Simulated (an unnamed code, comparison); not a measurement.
System: PbF₂ (cotunnite type, orthorhombic), space group Pnma (No. 62).

Method: density functional and related methods for the ideal system with static nuclei, beside a published experiment (unnamed code).

- method: LDA
- wave cutoff: 420 eV
- k mesh: 4x6x4

The measurement: synchrotron powder XRD, Rietveld; powder.

Describe the result: the comparison of calculated and measured values of the lattice constant. The cases: a; b; c.

The mean deviation, computed less measured, is −0.147 Å and the mean absolute deviation 0.147 Å; every computed value is too low. The largest miss is that of a: 6.274 computed against 6.457 Å measured. The values, computed (measured): a 6.274 (6.457); b 3.792 (3.907); c 7.523 (7.666).

```
value  computed lattice constant (Å)  measured
    a                          6.274     6.457
    b                          3.792     3.907
    c                          7.523     7.666
```

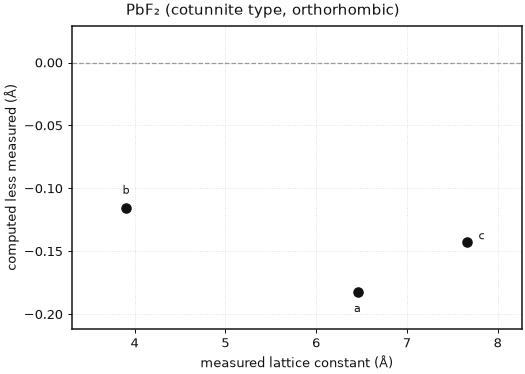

The deviations are plotted against the measured values.

Notes kept with the whole set of runs made for this paper; some concern runs or levels that aren't shown here:
- Cells, moduli and phonons were computed without spin-orbit coupling.
- Plain PBE (with or without D3, U or spin-orbit coupling) is not among the levels shown.
- r2SCAN is not among the levels shown.

Timing: 6 of the runs behind this (unnamed code; inputs of 12 atoms) needed 6.8 s to 11 min of wall time each (median 62 s), on 4 threads of Arm Neoverse V2 or Intel Xeon at 2.5 GHz (Skylake/Cascade Lake). Among them: LDA single point, 30 s; LDA cell relaxation, 5.9 min. The times give a sense of scale, and aren't a controlled comparison. The hosts were shared, so the times are rough. The unnamed code was a development build.
